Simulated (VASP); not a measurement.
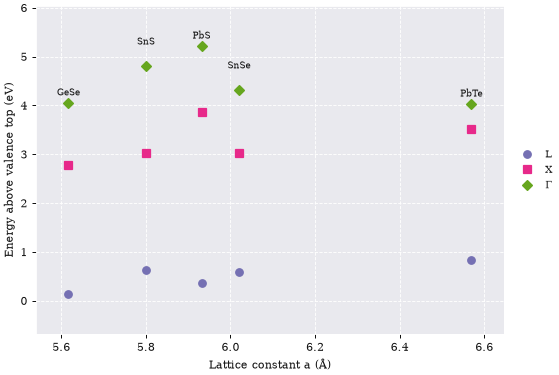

Lowest conduction level at each named k point, counted from the valence-band top at L, for five rocksalt crystals against the lattice constant, each in its database cell. All by VASP with PBE, without spin-orbit coupling, no moments; potentials: VASP PAW PBE potentials, release 64 (Se, Ge_d) (GeSe); VASP PAW PBE potentials, release 64 (Sn_d, S) (SnS); VASP PAW PBE potentials, release 64 (Pb_d, S) (PbS); VASP PAW PBE potentials, release 64 (Sn_d, Se) (SnSe); VASP PAW PBE potentials, release 64 (Te, Pb_d) (PbTe).

Does the value at Γ follow the lattice constant?

Answer. No: there is no clear trend (correlation −0.29). More than one element changes from compound to compound, so size isn't the only cause. The lowest value is 4.03 eV (PbTe) and the highest 5.21 eV (PbS).

With the valence top at L, which of these have their lowest conduction level there too?

Answer. GeSe, SnS, PbS, SnSe and PbTe (direct among these points).

| compound | a (Å) | k mesh | L (eV) | X (eV) | Γ (eV) |
| --- | --- | --- | --- | --- | --- |
| GeSe | 5.617 | 8×8×8 | 0.14 | 2.79 | 4.05 |
| SnS | 5.800 | 8×8×8 | 0.63 | 3.01 | 4.81 |
| PbS | 5.931 | 8×8×8 | 0.36 | 3.86 | 5.21 |
| SnSe | 6.020 | 8×8×8 | 0.58 | 3.03 | 4.32 |
| PbTe | 6.569 | 10×10×10 | 0.83 | 3.51 | 4.03 |

Spin-orbit coupling is left out, which matters for Pb, Te, Sn, Se and Ge. LDA, GGA and most meta-GGA functionals understate gaps. The usual form of GeSe is layered orthorhombic. The usual form of SnS is layered orthorhombic. The usual form of SnSe is layered orthorhombic. PbTe: the cell was derived from a database entry in an earlier step, so it needn't be the measured one. The cells aren't all at rest for this functional, so they lie at different pressures.

Cost: 5 timed runs behind this (PBE single point; inputs of 2 atoms) needed 11 to 39 s of wall time each (median 17 s), on one MPI rank of Intel Xeon Platinum 8488C (Sapphire Rapids). Launch command: `mpirun -np 1 vasp_std > vasp.out`. The hosts were shared with other jobs.
